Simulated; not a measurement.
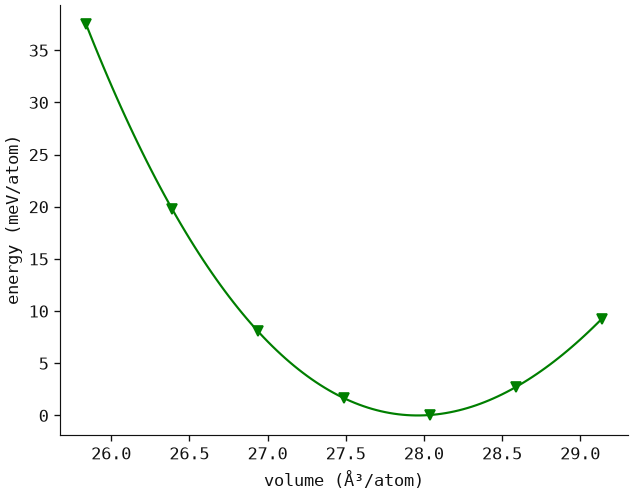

The figure shows the energy against volume for InAs, space group F-43m (No. 216).

Starting cell:
```xyz
2
Lattice="0.0000 3.0180 3.0180 3.0180 0.0000 3.0180 3.0180 3.0180 0.0000" Properties=species:S:1:pos:R:3 pbc="T T T"
In    0.0000    0.0000    0.0000
As    4.5270    4.5270    4.5270
```

Method: plane-wave DFT, no spin polarisation; energies at scaled volumes of the given cell, shape and fractions fixed, counted from the fit's minimum, third-order Birch-Murnaghan fit. Level: r2SCAN0.

k mesh 4×4×4; occupations Fermi–Dirac; smearing width 0.05 eV; potentials built-in PAW; wave cutoff 500 eV; density cutoff 2000 eV.

This calculation gives: equilibrium volume 27.96 Å³/atom and bulk modulus 64.6 GPa.

Now the level changes from r2SCAN0 to wPBEh. The second calculation uses wave cutoff 420.0 eV. Predict the effect.

The equilibrium volume rises from 27.96 to 28.72 Å³/atom (+2.7 %) and the bulk modulus falls from 64.6 to 55.6 GPa (−14 %).

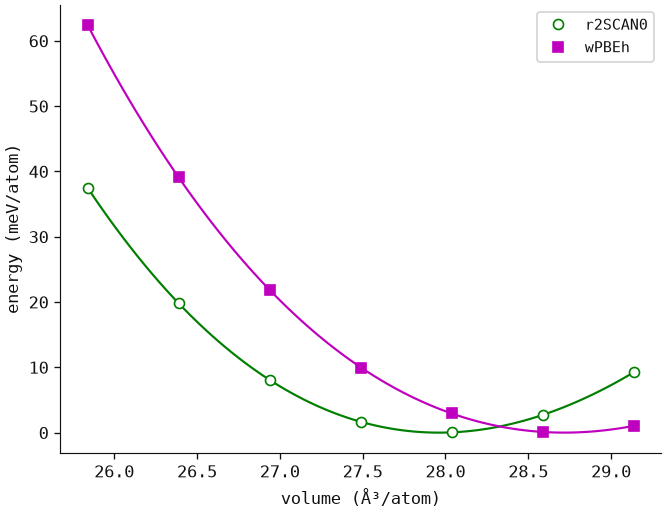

The two results together.

For both, limits of the calculation: coarse k mesh.

V0 and the bulk modulus come from third-order Birch–Murnaghan fits.

Wall times with 2 atoms in the input: wPBEh single point (7 runs), 9.7 to 10 s each; r2SCAN0 single point (7 runs), 17 to 22 s each; wPBEh equation of state, 69 s; r2SCAN0 equation of state, 2.2 min. They ran on 2 threads of Arm Neoverse V1 or Arm Neoverse V2. Each time covers all that its run computed. The hosts were shared with other jobs. The program was a development build.
